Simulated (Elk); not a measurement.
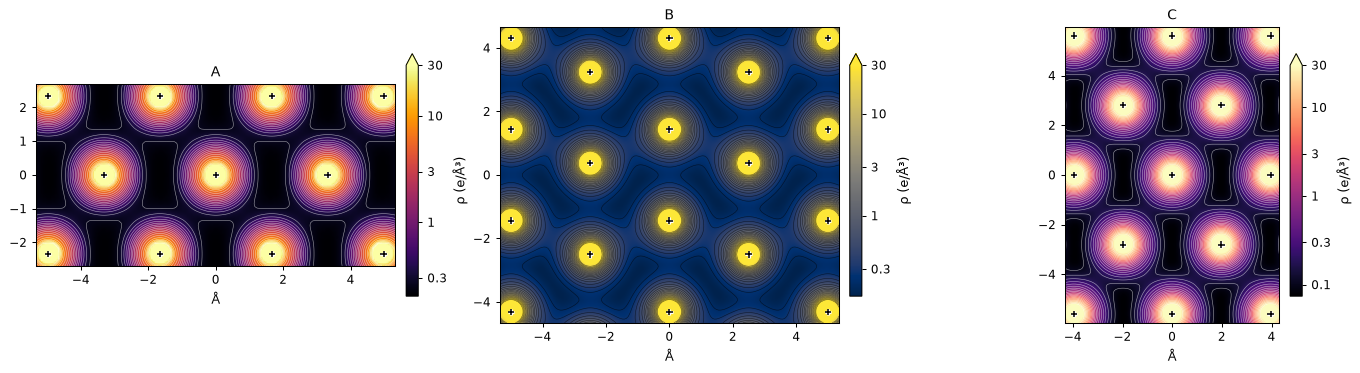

The electron density of 3 systems, each on a plane through atoms (crosses mark nuclei in the plane).

Computed with Elk 11.2.3 (patched build), DFT, PBE, all-electron APW+lo, Dirac cores, scalar-relativistic bands.

System 1: Nb, the (110) plane of the conventional cell. Space group Im-3m; a structure from a database of computed crystals, not necessarily the ambient phase.

```cif
data_structure
_symmetry_space_group_name_H-M 'P 1'
_symmetry_Int_Tables_number 1
_cell_length_a 3.3176
_cell_length_b 3.3176
_cell_length_c 3.3176
_cell_angle_alpha 90.000
_cell_angle_beta 90.000
_cell_angle_gamma 90.000
_cell_volume 36.52
loop_
_atom_site_label
_atom_site_type_symbol
_atom_site_fract_x
_atom_site_fract_y
_atom_site_fract_z
_atom_site_occupancy
Nb1 Nb 0.00000 0.00000 0.00000 1
Nb2 Nb 0.50000 0.50000 0.50000 1
```

System 2: Bi, the (101) plane of the conventional cell. Space group Im-3m; a structure from a database of computed crystals, not necessarily the ambient phase.

```cif
data_structure
_symmetry_space_group_name_H-M 'P 1'
_symmetry_Int_Tables_number 1
_cell_length_a 3.9629
_cell_length_b 3.9629
_cell_length_c 3.9629
_cell_angle_alpha 90.000
_cell_angle_beta 90.000
_cell_angle_gamma 90.000
_cell_volume 62.23
loop_
_atom_site_label
_atom_site_type_symbol
_atom_site_fract_x
_atom_site_fract_y
_atom_site_fract_z
_atom_site_occupancy
Bi1 Bi 0.00000 0.00000 0.00000 1
Bi2 Bi 0.50000 0.50000 0.50000 1
```

System 3: Ge, the (010) plane of the conventional cell. Space group Imma; a structure from a database of computed crystals, not necessarily the ambient phase.

```
Ge
1.0
     4.99180    0.00000    0.00000
     0.00000    5.30173    0.00000
     0.00000    0.00000    2.87389
Ge
4
Direct
  0.00000 0.25000 0.93594
  0.50000 0.75000 0.43594
  0.00000 0.75000 0.06406
  0.50000 0.25000 0.56406
```

> Match each panel to its system.

Panel A is system 1, Nb: the plane holds Nb. Nb–Nb (2.87 Å): ρ is about 0.28 e/Å³ halfway. Panel B is system 3, Ge: the plane holds Ge. Ge–Ge (2.87 Å): the density is about 0.23 e/Å³ at the midpoint. Panel C is system 2, Bi: the plane holds Bi. Bi–Bi (3.43 Å): ρ is about 0.15 e/Å³ halfway.

Timing: 3 timed runs behind this took 34 s to 2.1 min of wall time each, on one thread of Arm Neoverse N1 or Arm Neoverse V2. Launch command: `OMP_NUM_THREADS=1 elk`. The hosts were shared with other jobs.
